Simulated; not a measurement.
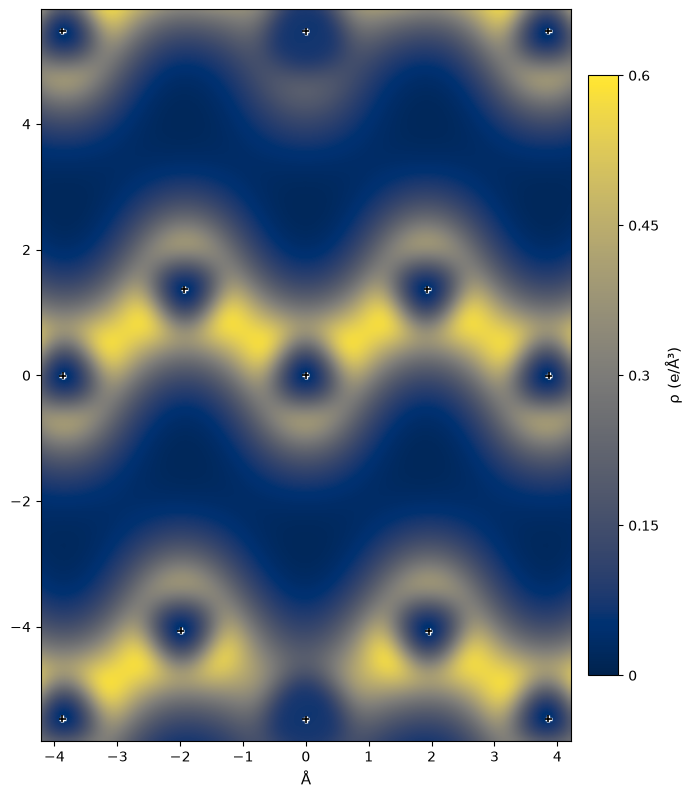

The valence pseudo-density on a plane through atoms (crosses mark nuclei in the plane).

All numbers below come from an electronic-structure code, DFT PBE, scalar-relativistic, plane waves, PAW.

Candidates:
A. AlSi₁₅ (cell with a defect), a = 7.74 Å, b = 7.74 Å, c = 7.74 Å, α = 60.00°, β = 60.00°, γ = 60.00°. Spin-polarised.
B. InSi₃₁ (cell with a defect), a = 9.47 Å, b = 9.47 Å, c = 9.47 Å, α = 109.47°, β = 109.47°, γ = 109.47°. The program warned that a starting moment wasn't kept; spin-polarised, but the moments vanished.
C. Si₃₁Se (cell charge +2, with a compensating background) (cell with a defect), a = 9.47 Å, b = 9.47 Å, c = 9.47 Å, α = 109.47°, β = 109.47°, γ = 109.47°. 

Which system is this?

Candidate A: AlSi₁₅ on the (101̄) plane of the calculation cell, which holds Al and Si. Si–Si (2.35 Å): ρ at the midpoint is about 0.57 e/Å³. Al–Si (2.41 Å): ρ is about 0.47 e/Å³ halfway.

Time and hardware: 3 timed runs behind this (PBE relaxation; inputs of 16 to 32 atoms) needed 64 s to 10 min of wall time each, on 4 threads of Intel Xeon at 2.1 GHz (Emerald Rapids). The hosts were shared with other jobs. The program was a development build.
